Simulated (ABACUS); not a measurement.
**Electronic-structure run, with input and output: Mg$_{3}$Sb$_{2}$ (part 2 of 2)**

Continued. System: Mg$_{3}$Sb$_{2}$ (P-3m1, 5 atoms in the cell). Method: Kohn-Sham DFT of a periodic cell, LDA, PseudoDojo NC SR 0.4.1 LDA standard, no spin polarisation (ABACUS 3.10.1); cutoff 1142.88 eV, fermi-dirac of 0.05 eV. The structure derives from an entry of the Crystallography Open Database. It belongs to a series of runs on one base structure; here: bands on the converged density.

Geometry of the input (Å; fractional positions):
```
4.5820  0.0000  0.0000
-2.2910  3.9681  0.0000
0.0000  0.0000  7.2440
Sb 0.6667  0.3333  0.7650
Sb 0.3333  0.6667  0.2350
Mg 0.0000  0.0000  0.0000
Mg 0.6667  0.3333  0.3700
Mg 0.3333  0.6667  0.6300
```

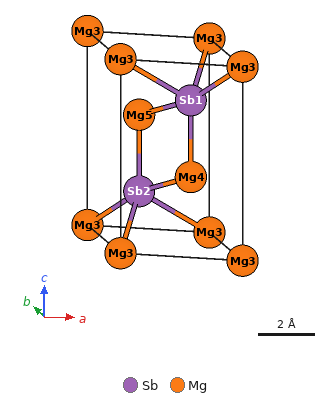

Figure 1. The input geometry (ball-and-stick view of the cell of the calculation, seen slightly off an axis; atoms are numbered from 1 in the order of the input). An atom can appear more than once, as a periodic image.

The program's output, continued:
```
----------------------------------------------------------
 E_KohnSham     -718.6568090499      -9777.8275095766
 E_KS(sigma->0) -718.6566939774      -9777.8259439344
 E_Harris       -718.6568090499      -9777.8275095766
 E_band         -105.2743285186      -1432.3307209772
 E_one_elec     -444.6145918174      -6049.2918626611
 E_Hartree      227.7227585313       3098.3270803039
 E_xc           -135.7098757762      -1846.4275854291
 E_Ewald        -366.0548698425      -4980.4320105059
 E_entropy(-TS) -0.0002301451        -0.0031312845
 E_descf        0.0000000000         0.0000000000
 E_exx          0.0000000000         0.0000000000
 E_Fermi        0.5317037256         7.2342003154
----------------------------------------------------------

 charge density convergence is achieved
 final etot is -9777.8275096 eV
 EFERMI = 7.2342003154 eV

 STATE ENERGY(eV) AND OCCUPATIONS    NSPIN == 1
 1/15 kpoint (Cartesian) = 0.0000 0.0000 0.0000 (11559 pws)
       1       -69.1723      0.0350877
       2       -68.3876      0.0350877
       3       -68.3864      0.0350877
       4       -36.5745      0.0350877
       5       -36.5685      0.0350877
       6       -36.5685      0.0350877
       7       -35.8202      0.0350877
       8       -35.8202      0.0350877
       9       -35.8170      0.0350877
      10       -35.8144      0.0350877
      11       -35.8144      0.0350877
      12       -35.8112      0.0350877
      13       -20.9872      0.0350877
      14       -20.9872      0.0350877
      15       -20.9871      0.0350877
      16       -20.9871      0.0350877
      17       -20.9790      0.0350877
      18       -20.9790      0.0350877
      19       -20.9677      0.0350877
      20       -20.9677      0.0350877
      21       -20.9653      0.0350877
      22       -20.9653      0.0350877
      23       -3.14751      0.0350877
      24       -1.96106      0.0350877
      25        2.29768      0.0350877
      26        6.09616      0.0350877
      27        6.09616      0.0350877
      28        6.80189      0.0350816
      29        6.80189      0.0350816
      30        7.11138      0.0323167
      31        8.11628    7.64803e-10
      32        8.37866    4.02222e-12
      33        10.2754    1.34702e-28
      34        10.2754    1.34702e-28
      35        11.2275    7.23718e-37
      36        11.3043    1.55825e-37
      37        11.3043    1.55825e-37
      38        12.1292    1.06539e-44
      39        12.3647    9.59715e-47
      40        12.3647    9.59715e-47
      41        12.6694    2.16464e-49
      42        12.6694    2.16464e-49

 2/15 kpoint (Cartesian) = 0.018187 0.010500 0.0000 (11572 pws)
       1       -69.1723      0.0350877
       2       -68.3876      0.0350877
       3       -68.3864      0.0350877
       4       -36.5745      0.0350877
       5       -36.5685      0.0350877
       6       -36.5685      0.0350877
       7       -35.8202      0.0350877
       8       -35.8202      0.0350877
       9       -35.8172      0.0350877
      10       -35.8143      0.0350877
      11       -35.8141      0.0350877
      12       -35.8112      0.0350877
      13       -20.9874      0.0350877
      14       -20.9872      0.0350877
      15       -20.9871      0.0350877
      16       -20.9870      0.0350877
      17       -20.9789      0.0350877
      18       -20.9789      0.0350877
      19       -20.9677      0.0350877
      20       -20.9676      0.0350877
      21       -20.9653      0.0350877
      22       -20.9652      0.0350877
      23       -3.10083      0.0350877
      24       -1.93375      0.0350877
      25        2.35756      0.0350877
      26        5.60816      0.0350877
      27        5.95682      0.0350877
      28        6.28527      0.0350877
      29        6.80623      0.0350810
      30        7.06610      0.0339122
      31        8.64077    2.12746e-14
      32        8.78048    1.30120e-15
      33        9.94520    9.94753e-26
      34        10.3820    1.59778e-29
      35        10.9755    1.11796e-34
      36        11.3295    9.41617e-38
      37        11.3633    4.79291e-38
      38        11.7163    4.11096e-41
      39        12.1825    3.67375e-45
      40        12.4217    3.07002e-47
      41        12.8417    6.90615e-51
      42        13.2111    4.26775e-54

 3/15 kpoint (Cartesian) = 0.036374 0.021001 0.0000 (11572 pws)
       1       -69.1723      0.0350877
       2       -68.3875      0.0350877
       3       -68.3865      0.0350877
       4       -36.5745      0.0350877
       5       -36.5685      0.0350877
       6       -36.5685      0.0350877
       7       -35.8204      0.0350877
       8       -35.8204      0.0350877
       9       -35.8178      0.0350877
      10       -35.8142      0.0350877
      11       -35.8136      0.0350877
      12       -35.8112      0.0350877
      13       -20.9876      0.0350877
      14       -20.9871      0.0350877
      15       -20.9871      0.0350877
      16       -20.9866      0.0350877
      17       -20.9787      0.0350877
      18       -20.9787      0.0350877
      19       -20.9676      0.0350877
      20       -20.9675      0.0350877
      21       -20.9655      0.0350877
      22       -20.9650      0.0350877
      23       -2.96454      0.0350877
      24       -1.85929      0.0350877
      25        2.53504      0.0350877
      26        4.72076      0.0350877
      27        5.47422      0.0350877
      28        5.66695      0.0350877
      29        6.74391      0.0350858
      30        6.86908      0.0350641
      31        8.84074    3.89875e-16
      32        9.28561    5.33121e-20
      33        10.0745    7.48810e-27
      34        10.5764    3.27661e-31
      35        10.6158    1.48879e-31
      36        11.0131    5.27603e-35
      37        11.3288    9.53963e-38
      38        11.8496    2.85822e-42
      39        12.3058    3.11488e-46
      40        12.5729    1.49224e-48
      41        13.7382    1.12684e-58
      42        14.0407    2.65770e-61

 4/15 kpoint (Cartesian) = 0.054561 0.031501 0.0000 (11586 pws)
       1       -69.1723      0.0350877
       2       -68.3874      0.0350877
       3       -68.3865      0.0350877
       4       -36.5745      0.0350877
       5       -36.5685      0.0350877
       6       -36.5685      0.0350877
       7       -35.8205      0.0350877
       8       -35.8205      0.0350877
       9       -35.8183      0.0350877
      10       -35.8141      0.0350877
      11       -35.8130      0.0350877
      12       -35.8112      0.0350877
      13       -20.9880      0.0350877
      14       -20.9871      0.0350877
      15       -20.9869      0.0350877
      16       -20.9862      0.0350877
      17       -20.9784      0.0350877
      18       -20.9784      0.0350877
      19       -20.9675      0.0350877
      20       -20.9673      0.0350877
      21       -20.9657      0.0350877
      22       -20.9648      0.0350877
      23       -2.75131      0.0350877
      24       -1.76160      0.0350877
      25        2.82027      0.0350877
      26        3.87027      0.0350877
      27        4.70180      0.0350877
      28        5.37049      0.0350877
      29        6.47458      0.0350877
      30        6.60337      0.0350876
      31        8.33686    9.28093e-12
      32        9.41059    4.37788e-21
      33        9.93928    1.11973e-25
      34        10.4523    3.91700e-30
      35        10.9336    2.58748e-34
      36        11.4299    1.26389e-38
      37        11.8669    2.02334e-42
      38        12.0829    2.68969e-44
      39        12.8304    8.65071e-51
      40        13.3813    1.42038e-55
      41        14.6911    5.96092e-67
      42        14.9921    1.44897e-69

 5/15 kpoint (Cartesian) = 0.072748 0.042001 0.0000 (11542 pws)
       1       -69.1723      0.0350877
       2       -68.3873      0.0350877
       3       -68.3866      0.0350877
       4       -36.5745      0.0350877
       5       -36.5686      0.0350877
       6       -36.5685      0.0350877
       7       -35.8207      0.0350877
       8       -35.8207      0.0350877
       9       -35.8188      0.0350877
      10       -35.8139      0.0350877
      11       -35.8124      0.0350877
      12       -35.8112      0.0350877
      13       -20.9883      0.0350877
      14       -20.9872      0.0350877
      15       -20.9867      0.0350877
      16       -20.9857      0.0350877
      17       -20.9781      0.0350877
      18       -20.9781      0.0350877
      19       -20.9674      0.0350877
      20       -20.9671      0.0350877
      21       -20.9659      0.0350877
      22       -20.9645      0.0350877
      23       -2.48784      0.0350877
      24       -1.68282      0.0350877
      25        3.06713      0.0350877
      26        3.32790      0.0350877
      27        4.05439      0.0350877
      28        5.13230      0.0350877
      29        5.90925      0.0350877
      30        6.45104      0.0350877
      31        7.94048    2.57318e-08
      32        9.25446    9.93974e-20
      33        9.58380    1.37020e-22
      34        10.2337    3.10122e-28
      35        11.3785    3.53349e-38
      36        12.1402    8.56035e-45
      37        12.5716    1.53100e-48
      38        12.7952    1.75104e-50
      39        13.8499    1.20728e-59
      40        14.3657    3.99578e-64
      41        14.3976    2.11101e-64
      42        14.7913    8.02804e-68

 6/15 kpoint (Cartesian) = 0.090936 0.052502 0.0000 (11532 pws)
       1       -69.1723      0.0350877
       2       -68.3872      0.0350877
       3       -68.3867      0.0350877
       4       -36.5745      0.0350877
       5       -36.5686      0.0350877
       6       -36.5685      0.0350877
       7       -35.8208      0.0350877
       8       -35.8208      0.0350877
       9       -35.8191      0.0350877
      10       -35.8138      0.0350877
      11       -35.8120      0.0350877
      12       -35.8113      0.0350877
      13       -20.9885      0.0350877
      14       -20.9872      0.0350877
      15       -20.9866      0.0350877
      16       -20.9855      0.0350877
      17       -20.9779      0.0350877
      18       -20.9779      0.0350877
      19       -20.9673      0.0350877
      20       -20.9670      0.0350877
      21       -20.9662      0.0350877
      22       -20.9644      0.0350877
      23       -2.22838      0.0350877
      24       -1.66878      0.0350877
      25        2.71138      0.0350877
      26        3.57496      0.0350877
      27        3.72995      0.0350877
      28        4.98107      0.0350877
      29        5.30199      0.0350877
      30        6.34115      0.0350877
      31        7.70643    2.77557e-06
      32        9.15236    7.66038e-19
      33        9.33462    2.00032e-20
      34        10.0839    6.21111e-27
      35        11.9211    6.84339e-43
      36        12.3494    1.30341e-46
      37        13.2364    2.57392e-54
      38        13.6588    5.51767e-58
      39        13.8952    4.87568e-60
      40        14.5222    1.74757e-65
      41        15.2694    5.65675e-72
      42        15.3048    2.78436e-72

[... levels at 9 further k points ...]

 --------------------------------------------
 !FINAL_ETOT_IS -9777.827509576633 eV
 --------------------------------------------

 Output bands in file: OUT.Mg3Sb2/BANDS_1.dat
```

Standard output:
```
ABACUS v3.10.1

               Atomic-orbital Based Ab-initio Computation at UStc

 dft_functional readin is: pz
 dft_functional in pseudopot file is: SLAPWNOGXNOGC
 Please make sure this is what you need
 dft_functional readin is: pz
 dft_functional in pseudopot file is: SLAPWNOGXNOGC
 Please make sure this is what you need

%%%%%%%%%%%%%%%%%%%%%%%%%%%%%%%%%%%%%%%%%%%%%%%%%%%%%%%%%%%%%%%%%%%%%%%%%%%%%%%%%%%%%%%%%%%%%%%%%%%%%%%%%
 Warning: the number of valence electrons in pseudopotential > 5 for Sb: [Kr] 4d10 5s2 5p3
 Warning: the number of valence electrons in pseudopotential > 2 for Mg: [Ne] 3s2
 Pseudopotentials with additional electrons can yield (more) accurate outcomes, but may be less efficient.
 If you're confident that your chosen pseudopotential is appropriate, you can safely ignore this warning.
%%%%%%%%%%%%%%%%%%%%%%%%%%%%%%%%%%%%%%%%%%%%%%%%%%%%%%%%%%%%%%%%%%%%%%%%%%%%%%%%%%%%%%%%%%%%%%%%%%%%%%%%%

 UNIFORM GRID DIM        : 54 * 54 * 80
 UNIFORM GRID DIM(BIG)   : 54 * 54 * 80
 ---------------------------------------------------------
 ---------------------------------------------------------
 SPIN    KPOINTS         PROCESSORS  THREADS
 1       57              4           4
 ---------------------------------------------------------
 Use plane wave basis
 ---------------------------------------------------------
 ELEMENT NATOM       XC
 Sb      2
 Mg      3
 ---------------------------------------------------------
 Initial plane wave basis and FFT box
 ---------------------------------------------------------
 -------------------------------------------
 NONSELF-CONSISTENT :
 -------------------------------------------
 START CHARGE      : file
 ITER       ETOT/eV          EDIFF/eV         DRHO     TIME/s
 DA1     -9.77782751e+03   0.00000000e+00   0.0000e+00  27.43
```

Results in brief:

| quantity | value |
| --- | --- |
| outcome | converged |
| space group (tolerance 0.01 Å) | P-3m1 (164) |
| electrons treated | 60 |
| gap on the band path | 0.26 eV |
| wall time | 28 s (CPU time 1.9 min) |
| peak memory | 1.2 GiB |

Hardware: 4 MPI ranks of Intel Xeon 6975P-C (Granite Rapids). The host was shared with other jobs.
